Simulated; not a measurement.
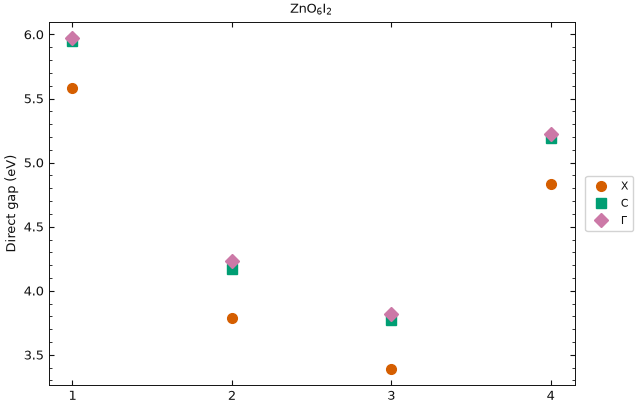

Direct gap at each named k point, by several methods on one cell of ZnO$_{6}$I$_{2}$, space group P2_1 (No. 4), 18 atoms in the cell, relaxed with r2SCAN; a = 5.49 Å, b = 5.17 Å, c = 9.42 Å, α = 90.00°, β = 90.46°, γ = 90.00°. All runs are without spin-orbit coupling and carry no moments. In reduced coordinates of the cell that was run, X is (−0.5, 0, 0) and C is (−0.5, 0, 0.5). The cell is at 5 GPa in PBE. The smallest gap is indirect or lies off these points.

Question: Which column is which method? They are HSE06, PBE0, PBE and r2SCAN.

Answer: 1 is PBE0; 2 is r2SCAN; 3 is PBE; 4 is HSE06.

| method | program | X (eV) | C (eV) | Γ (eV) |
| --- | --- | --- | --- | --- |
| PBE | unnamed code | 3.39 | 3.77 | 3.82 |
| r2SCAN | unnamed code | 3.79 | 4.17 | 4.23 |
| HSE06 | unnamed code | 4.83 | 5.19 | 5.22 |
| PBE0 | unnamed code | 5.58 | 5.95 | 5.97 |

Question: Does PBE0 open these direct gaps by one amount over PBE?

Answer: The shifts are +2.19 eV at X, +2.18 eV at C and +2.15 eV at Γ, and at points that aren't plotted +2.15 eV (Y), +2.17 eV (Z), +2.21 eV (D), +2.32 eV (A) and +2.31 eV (E): over the named points that both runs hold, a spread of 0.17 eV on a mean of 2.21 eV, so one shift describes them well.

Settings. PBE: built-in PAW set, 6×6×4 k mesh, 420 eV cutoff, Fermi-Dirac smearing of 0.02 eV. r2SCAN: built-in PAW set, 6×6×4 k mesh, 500 eV cutoff, fixed occupations. HSE06: built-in PAW set, 4×4×2 k mesh, 420 eV cutoff, fixed occupations. PBE0: built-in PAW set, 4×4×2 k mesh, 420 eV cutoff, fixed occupations.

Spin-orbit coupling is left out, which matters for I. The cell comes from a database of computed structures, and whether it is the stable form of this composition wasn't checked. r2SCAN, HSE06 and PBE0: the PAW data sets were made with another functional. LDA, GGA and most meta-GGA functionals understate gaps. Over all k points computed the smallest gap is 3.32 eV in PBE, 3.71 eV in r2SCAN, 4.74 eV in HSE06 and 5.49 eV in PBE0. In reduced coordinates of the cell that was run, Y is (0, 0, 0.5), Z is (0, 0.5, 0), D is (0, 0.5, 0.5), A is (−0.5, 0.5, 0) and E is (−0.5, 0.5, 0.5).

Wall-clock times with 18 atoms in the input: PBE band structure, 17 s; r2SCAN single point, 41 s; HSE06 single point, 3.3 min; PBE0 single point, 4.1 min. They ran on one NVIDIA H100 GPU, with 2 threads of AMD EPYC 7R13 (Zen 3). The times give a sense of scale, and aren't a controlled comparison. The hosts were shared, so the times are rough. The program was a development build.
